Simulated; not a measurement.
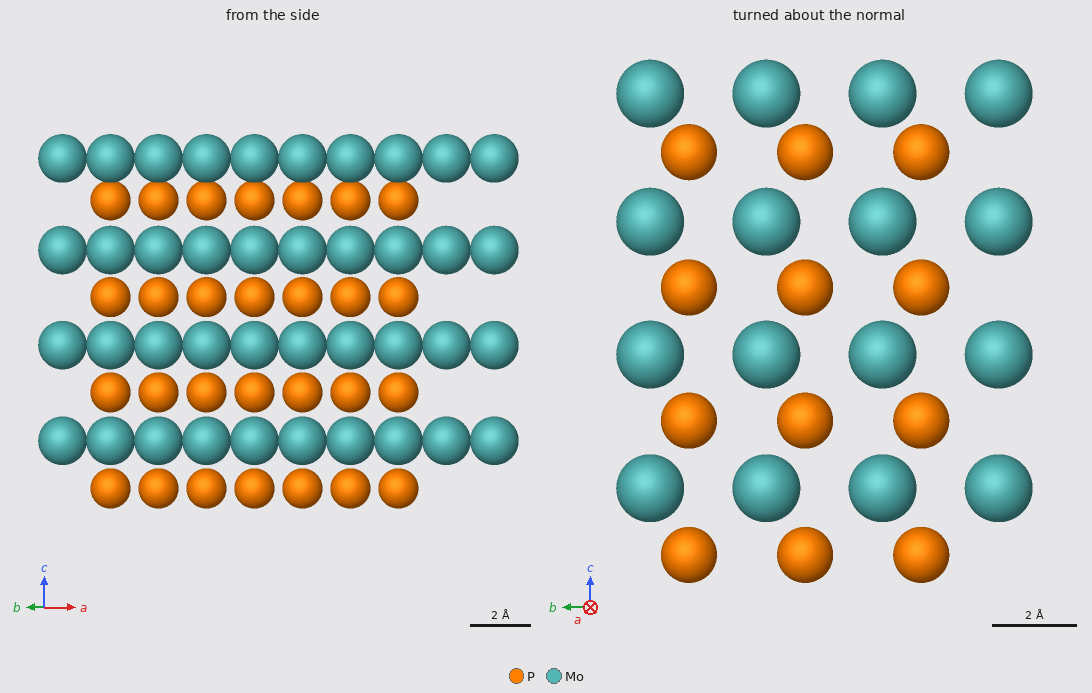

A spheres-only picture of a periodic slab, seen from the side and turned about the normal. The surface normal points up in side views; the vacuum is left out. 3×3 cells are drawn in the plane, with atoms at the edges repeated.

The cell holds 4 Mo, 4 P. The slab was cut from bulk MoP (P-6m2).

Which species face the vacuum on either side?

Answer. The top face ends in Mo, the bottom face in P. The faces differ, so the slab can carry a dipole.

What is its extent along the surface normal?

Answer. About 11 Å from the lowest to the highest atom.

What layers make up the slab, from top to bottom?

Answer. Eight planes: Mo / P / Mo / P / Mo / P / Mo / P.

What is the orientation of the surface?

Answer. (0 0 1).

All computed values are from the program, DFT PBEsol, scalar-relativistic, plane waves, PAW. Settings: a cutoff energy of 420 eV, a 12×12×1 sampling of the Brillouin zone, Gaussian smearing of 0.1 eV, no spin polarisation.

How large is the work function at the top and at the bottom?

Answer. 4.21 eV at the top and 5.67 eV at the bottom.

Starting structure: a structure as deposited in the Crystallography Open Database, from which, or from its relaxed cell, a slab was cut. The atoms were relaxed in a fixed cell with the program, DFT PBEsol, scalar-relativistic, plane waves, PAW.

Time and hardware: the PBEsol relaxation behind this (8 atoms in its input) took 2.2 min of wall time on one thread of Arm Neoverse V1, with a peak memory of 0.5 GiB. Launch command: `dft run input.yaml --threads 1 --pin off --max-ram 2560MiB --backend cpu --events-out ev --progress --plain --runs-dir out`. The host was shared with other jobs. The program was a development build.
